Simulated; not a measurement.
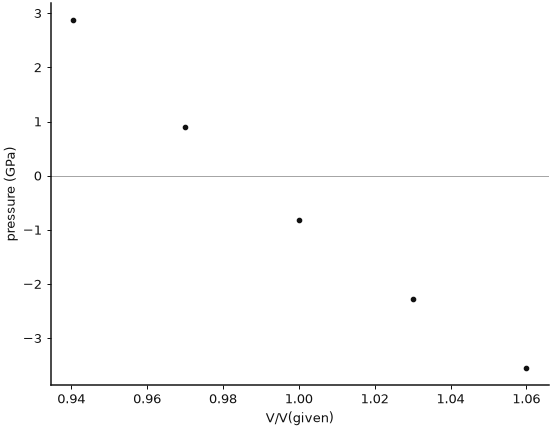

How it was computed, with an electronic-structure code: periodic Kohn-Sham DFT of a crystal at fixed atoms, scaled to the stated factor times the given cell; pressure positive in compression. Level: r2SCAN.

- method: frozen-core PAW
- relativity: scalar
- k mesh: 11×11×11
- occupations: Fermi–Dirac
- smearing width: 0.05 eV
- wave cutoff: 500 eV
- PAW set: soft_2

The given structure:
```
Y Zn
1.0
     0.00000    2.96299    2.96299
     2.96299    0.00000    2.96299
     2.96299    2.96299    0.00000
Y Zn
1 1
Direct
  0.00000 0.00000 0.00000
  0.50000 0.50000 0.50000
```

Caption: Pressure against V/V(given) for YZn, space group Fm-3m (No. 225).

V(given) is 26.01 Å³/atom.

The pressure falls from 2.867 GPa at V/V(given) 0.941 to −3.543 GPa at 1.060, and changes sign near 0.986. The volume at zero pressure from a fit of the pressures is 25.6 Å³/atom. The bulk modulus from that fit is 56.4 GPa.

Caveats: PAW files made with PBE.

Time and hardware: 5 timed runs behind this (inputs of 2 atoms) took 4.9 to 13 s of wall time each (median 5.2 s), on one thread (processor not recorded). The program was a development build.
